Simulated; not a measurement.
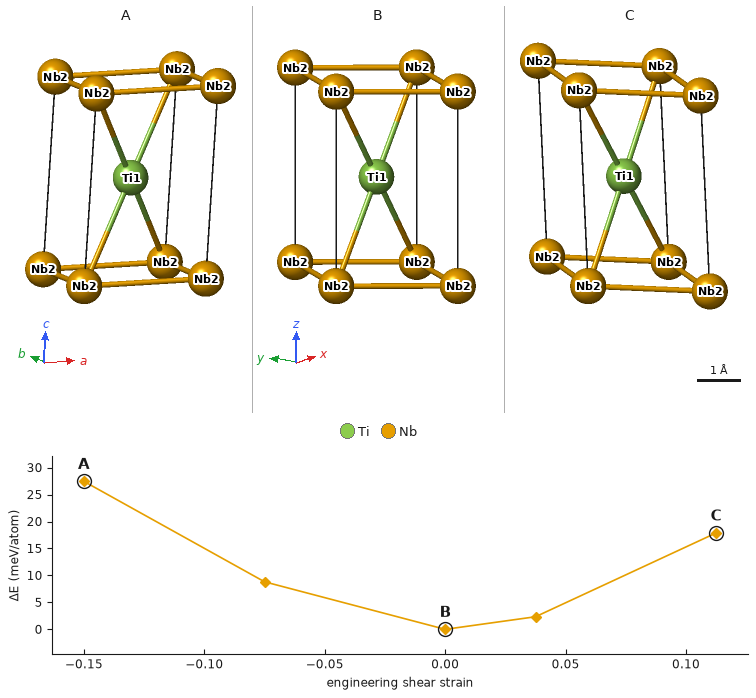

Energy scan for a crystal of TiNb (Cmmm), in which the cell is strained in shear in the yz plane, with the atoms kept at their fractional coordinates. x, y and z are the Cartesian axes of the input. The lettered frames are marked on the plot. Style: ball-and-stick. Shown: the cell of the calculation, slightly off an axis.

These are results of an electronic-structure code, DFT LDA, scalar-relativistic, plane waves, PAW, not measurements. (plane-wave cutoff 420 eV; k-point mesh 18 × 18 × 10; occupations gaussian; smearing width 0.15 eV; no spin polarisation). Energies (free energies at the smearing named) are counted from the cell as listed in its source, which wasn't relaxed.

### Describe the profile.

Of the computed points the lowest is at the strain 0.00, 0.0 meV/atom. The unrelaxed reference is under a pressure of −9.9 GPa. The distortion takes the space group from Cmmm to C2/m. At the strain −0.15 the cell of the drawing goes a 2.840 → 2.845 Å, b 2.840 → 2.845 Å, c 4.646 → 4.659 Å, α 90.0° → 97.0°, β 90.0° → 83.0°, γ 109.4° → 109.6°.

Cost: 5 of the runs behind this (LDA single point; inputs of 2 atoms) took 20 to 40 s of wall time each (median 32 s), on one thread (processor not recorded). Launch command: `dft run input.yaml --threads 1 --pin off --max-ram 1228MiB --backend cpu --events-out ev --progress --plain --runs-dir out`. The program was a development build.
